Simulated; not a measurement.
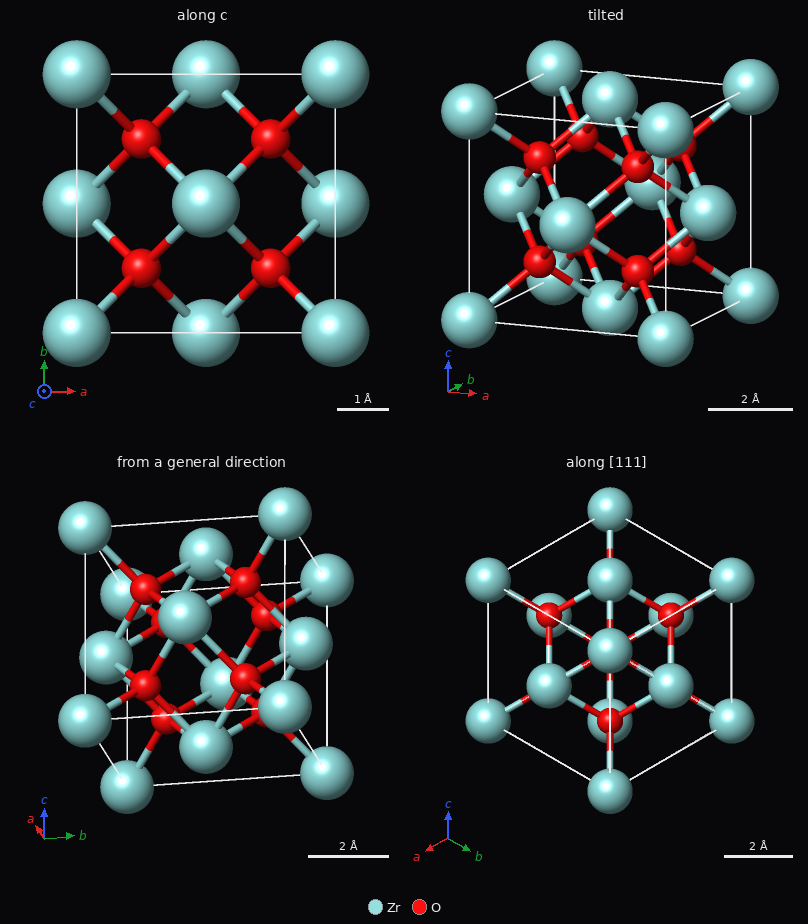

Drawn in the ball-and-stick manner and seen along the c axis, slightly off an axis, from a general direction and along [111]. Lines trace the edges of the conventional unit cell.

Lattice: a = 5.12 Å, b = 5.12 Å, c = 5.12 Å, α = 90.00°, β = 90.00°, γ = 90.00°.

Bond cut-offs: O–Zr up to 2.80 Å (cut-off distances).

The composition is ZrO2.

> Identify the Bravais lattice.

Face-centred cubic.

> Which of the 230 space groups is it?

Fm-3m (No. 225), with Zr on 4a and O on 8c.

> Give the prototype.

Fluorite (CaF₂ type).

> What is the coordination of O?

Each O has four Zr in a tetrahedral arrangement at about 2.2 Å.

> What is the topology of the bonding, in broad terms?

The bonds build a three-dimensional framework.

It goes back to a structure as deposited in the Crystallography Open Database. The cell was then strained or its atoms displaced on purpose. The atoms were relaxed in a fixed cell with DFT, PBE, plane-wave PAW, scalar-relativistic, frozen cores.

Time and hardware: the run behind this (3 atoms in its input) took 5.6 s of wall time on one thread of Intel Xeon at 2.5 GHz (Skylake/Cascade Lake), with a peak memory of 0.36 GiB. The host was shared, and the program was a development build.
